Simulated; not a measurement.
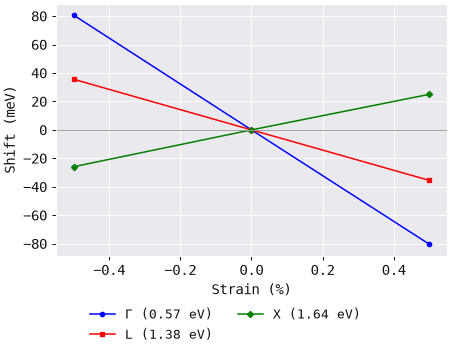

Shifts of the lowest conduction level at the points named, against the centre of the valence top at Γ (unstrained energies in the legend).

System: zincblende InP, space group F-43m (No. 216), 2 atoms in the primitive cell, in a cell relaxed beforehand; cubic a = 5.878 Å. Here all lengths are changed by ±0.5 %, and the atoms are carried along without relaxing. Computed with an electronic-structure code: PBEsol, built-in PAW set, no spin polarisation, no spin-orbit coupling, 6×6×6 k mesh, 420 eV cutoff, fixed occupations.

> How fast does each conduction level move?

For each 1 % of strain: −161 meV at Γ, −71 meV at L and +51 meV at X. Over dlnV = 3 % that gives deformation potentials of −5.4 eV at Γ, −2.4 eV at L and +1.7 eV at X, against the valence top.

Spin-orbit coupling is left out, which matters for In. The PAW data sets were made with another functional. LDA, GGA and most meta-GGA functionals understate gaps.

Timing: 3 timed runs behind this (inputs of 2 atoms) took 1.7 s of wall time each, on one thread of AMD EPYC 7R43 (Zen 3). The hosts were shared, so the times are rough. The program was a development build.
